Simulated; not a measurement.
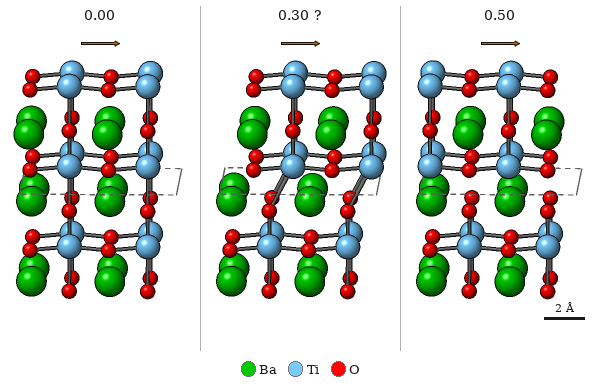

Energy scan for a crystal of BaTiO₃ (Amm2), in which the crystal above a cut along the (0 1 1) plane of the conventional cell (between a plane of Ba/O below and one of O/Ti above, 1.95 Å apart) is slid rigidly by fractions of an in-plane lattice vector 3.97 Å long (a generalised stacking fault). One cut stands in each cell, which starts 12.3 Å high; nothing is relaxed, and the dashed outline marks the cut, the arrow on top the direction of slip. A ball-and-stick model of the layers on both sides of the cut, seen from the side, nearly along the cut plane.

All numbers below come from DFT PBE, scalar-relativistic, plane waves, PAW. (plane-wave cutoff 420 eV; k-point mesh 7 × 7 × 3; occupations gaussian; smearing width 0.05 eV; no spin polarisation). Energies (free energies at the smearing named) are counted from the relaxed crystal.

```
slip (fraction of the lattice vector)  γ (mJ/m²)
                                 0.00          0
                                 0.10        349
                                 0.20       1387
                                 0.30          ?
                                 0.40       4563
                                 0.50       5269
```

Question: Fill in the missing row.

Answer: A straight line between the two neighbours gives 2975 mJ/m². A cubic through the four nearest rows (0.10, 0.20, 0.40, 0.50) gives, with Lagrange weights, (−0.1667)(349) + (0.6667)(1387) + (0.6667)(4563) + (−0.1667)(5269) = 3030 mJ/m². The calculation gives 2969 mJ/m², so the cubic is 61 mJ/m² too high and the straight line 6 mJ/m² too high, as the curve bends upwards here.

The whole profile:

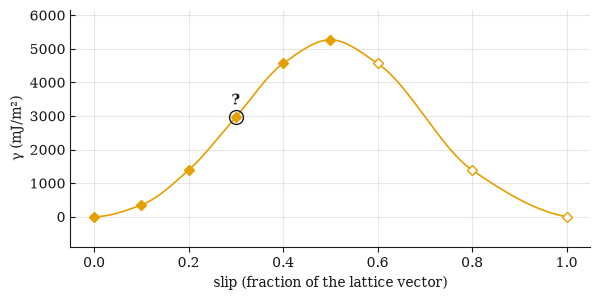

Cost: 6 of the runs behind this (PBE single point; inputs of 15 atoms) needed 72 s to 1.7 min of wall time each (median 92 s), on 2 threads of Intel Xeon at 2.5 GHz (Skylake/Cascade Lake). Launch command: `dft run input.yaml --threads 2 --pin off --max-ram 5120MiB --backend cpu --events-out ev --progress --plain --runs-dir out`. The hosts were shared with other jobs. The program was a development build.
